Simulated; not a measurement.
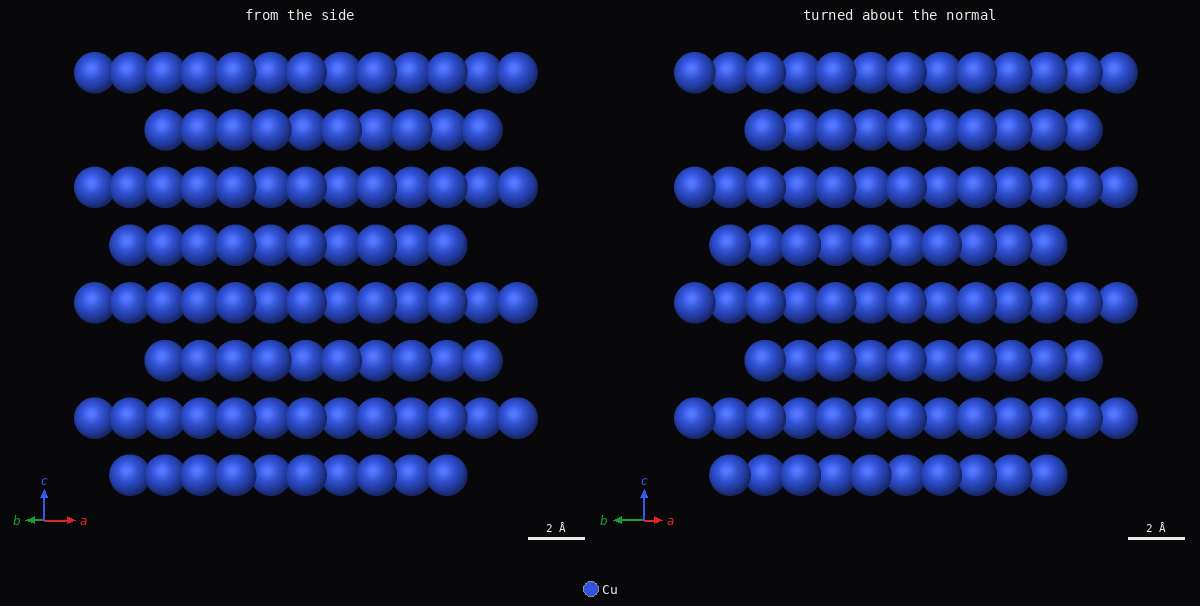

A spheres-only picture of a periodic slab, seen from the side and turned about the normal. The surface normal points up in side views; the vacuum is left out. 4×4 cells are drawn in the plane, with atoms at the edges repeated.

The cell holds 8 Cu. The slab was cut from bulk Cu (P6_3/mmc).

> What height do the atoms span?

About 14 Å from the lowest to the highest atom.

> How are the atomic planes stacked?

Eight planes: Cu / Cu / Cu / Cu / Cu / Cu / Cu / Cu.

> Name the surface by its Miller indices.

(0 0 1).

The numbers come from DFT PBEsol, scalar-relativistic, plane waves, PAW, using an energy cutoff of 420 eV, a 15×15×1 mesh of k-points, Gaussian smearing of 0.1 eV, no spin polarisation.

> How much energy takes an electron from the Fermi level to the vacuum on each side?

4.99 eV on both faces.

The structure comes from a structure based on an entry of the Materials Project, from which, or from its relaxed cell, a slab was cut. The atoms were relaxed in a fixed cell with DFT PBEsol, scalar-relativistic, plane waves, PAW.

Time and hardware: the PBEsol relaxation behind this (8 atoms in its input) took 2.5 min (wall time) on one thread of Intel Xeon Platinum 8259CL (Skylake/Cascade Lake), with a peak memory of 0.66 GiB. The host was shared with other jobs. The program was a development build.
